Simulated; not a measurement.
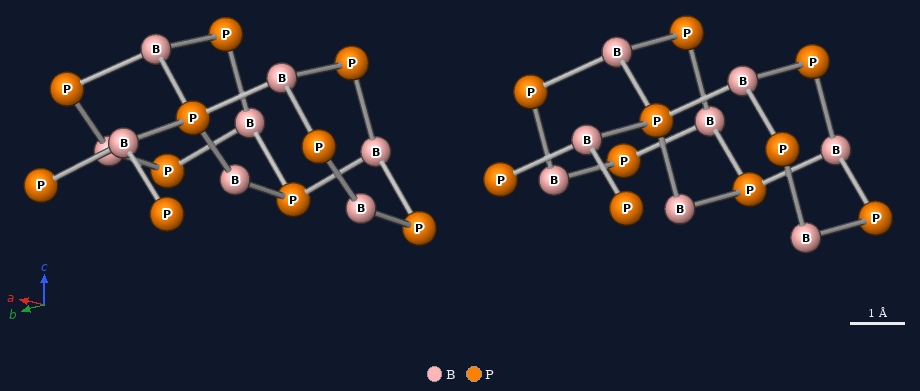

Two geometries of a slab of composition BP (cut from the F-43m phase), drawn at one scale. One is the start of a relaxation, the other its converged end. The picture is a ball-and-stick view of the atoms within 4.2 Å of the atom that moves most (axes of the 3 × 1 repeat of the cell, outlined in the plane, without the vacuum (origin shifted)), seen from a free direction.

These are results of DFT PBEsol, scalar-relativistic, plane waves, PAW, not measurements. (plane-wave cutoff 420 eV; k-point mesh 8 × 4 × 1; occupations gaussian; smearing width 0.05 eV; no spin polarisation; dipole correction; atoms relaxed in a fixed cell; force threshold 0.02 eV/Å; at most 60 steps)

Which geometry has the lower energy?

Answer. The left one is the relaxed one. Case: (2 1 1) slab, atoms relaxed. The slab is the (2 1 1) face of BP. A B atom moves most relative to the layer's centre: 0.65 Å at 41° to the normal (+c side). By element the largest moves are B 0.65 Å, P 0.24 Å. The cell stays as it was. Among the contacts that change: B–P 1.957 → 1.783 Å, B–P 1.957 → 1.855 Å, B–P 1.957 → 2.020 Å, B–P 1.957 → 1.979 Å. Among the angles between lasting bonds that change: P–B–P 109.5° → 152.8°, B–P–B 109.5° → 91.7°, B–P–B 109.5° → 126.2°. The energy falls by 1.891 eV per cell of the calculation in 8 accepted moves (9 points after the start). Largest force component: 2.6 eV/Å at the start, 0.014 eV/Å at the end. 1 step only repeated the SCF at the same geometry.

Cost: the PBEsol relaxation behind this (24 atoms in its input) took 3.5 min on 2 threads of Intel Xeon 6975P-C (Granite Rapids), with a peak memory of 1.3 GiB. The command was `dft run input.yaml --threads 2 --pin off --max-ram 5120MiB --backend cpu --events-out ev --progress --plain --runs-dir out`. The host was shared with other jobs. The program was a development build.
